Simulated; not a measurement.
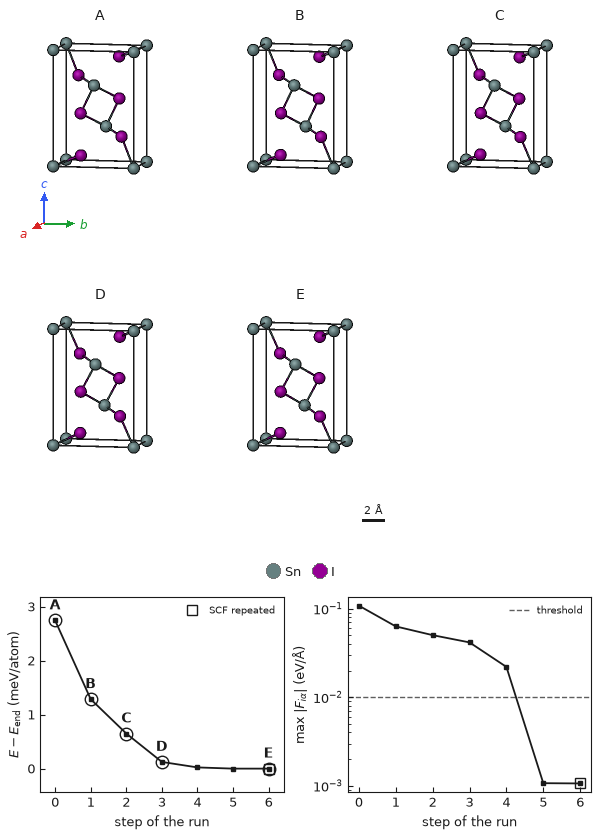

Frames of a relaxation of crystalline SnI2 (set up in P-1), marked on the history of the run. A ball-and-stick model of the cell of the calculation, seen slightly off an axis.

Case: the database's cell, atoms relaxed.

Level of theory: DFT PBEsol, scalar-relativistic, plane waves, PAW. (plane-wave cutoff 420 eV; k-point mesh 6 × 4 × 4; occupations gaussian; smearing width 0.02 eV; no spin polarisation; atoms relaxed in a fixed cell; force threshold 0.01 eV/Å; at most 40 steps)

Describe the path.

Answer. The largest moves, 0.18 Å, are those of I atoms. By element the largest moves are I 0.18 Å, Sn 0.14 Å. The lattice vectors keep their values. Near-neighbour distances that change, for instance: I–Sn 3.264 → 3.221 Å, I–Sn 3.274 → 3.232 Å, I–Sn 3.224 → 3.210 Å, I–Sn 3.010 → 3.020 Å. Among the angles between lasting bonds that change: Sn–I–Sn 115.0° → 118.1°. The space group stays P-1 (No. 2). The energy falls by 2.7 meV per atom in 5 accepted moves (6 points after the start). The largest force component goes from 0.11 to 0.0011 eV/Å. 1 step only repeated the SCF at the same geometry. From step 0 to 1: I atoms move most (0.06 Å), energy −1.5 meV per atom. From step 1 to 2: I atoms move most (0.06 Å), energy −0.6 meV per atom. From step 2 to 3: Sn atoms move most (0.08 Å), energy −0.5 meV per atom. From step 3 to 6: I atoms move most (0.02 Å), energy −0.1 meV per atom.

```csv
step,"E − E(0), meV/atom","largest force component, eV/Å",note
0,0.00,0.1084,
1,-1.46,0.0632,
2,-2.09,0.0503,
3,-2.62,0.0417,
4,-2.72,0.0220,
5,-2.74,0.0011,
6,-2.74,0.0011,"same geometry, SCF repeated"
```

Time and hardware: the PBEsol relaxation behind this (9 atoms in its input) took 9.4 min of wall time on 2 threads of Intel Xeon at 2.5 GHz (Skylake/Cascade Lake), with a peak memory of 1.4 GiB. The command was `dft run input.yaml --threads 2 --pin off --max-ram 5120MiB --backend cpu --events-out ev --progress --plain --runs-dir out`. The host was shared, so the time is rough. The program was a development build.
